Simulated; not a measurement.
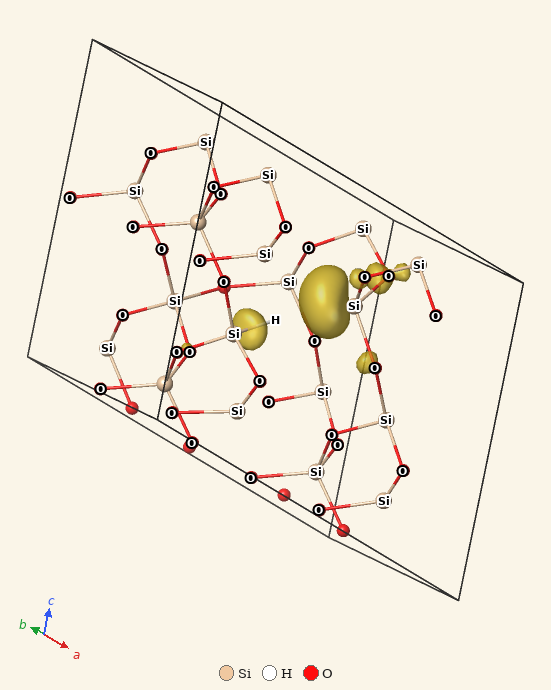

H on an oxygen site in SiO2 (48-site supercell, relaxed). Spin density (up less down): yellow surfaces at +0.08, none at −0.08 e/Å³, in the supercell (defect at the centre) seen slightly off an axis.

Host space group I-42d; k mesh 2×2×2, Gaussian smearing of 0.05 eV; spin-polarised. Periodic copies of the defect are only 9.5 Å apart, so its states may overlap. The defect started at one place with small seeded moments; other sites and spin states weren't tried.

Level of theory: DFT PBE, scalar-relativistic, plane waves, PAW.

In a PAW calculation such maps are meaningful between the atoms, not at the nuclei.

> How large is the moment, and where does it sit?

The supercell carries 1.0 μB.
- The unpaired spin is localised: about 95 % of it stands above the even share that like atoms far from the site hold, and about 25 % lies on the two atoms within 1.8 Å of the site, out of 48. The largest shares are on one Si atom 2.0 Å from the site (35 %), the H atom at the site (20 %), one O atom 3.3 Å from the site (15 %) and two O atoms 2.8 Å from the site (15 % together).
- Shares are sums over atomic cells sized by the Bader volumes.

Run times: 2.8 min (neutral defect) and 4.1 s (perfect supercell), on 4 threads of Intel(R) Xeon(R) Platinum 8488C (Sapphire Rapids), on a shared host.
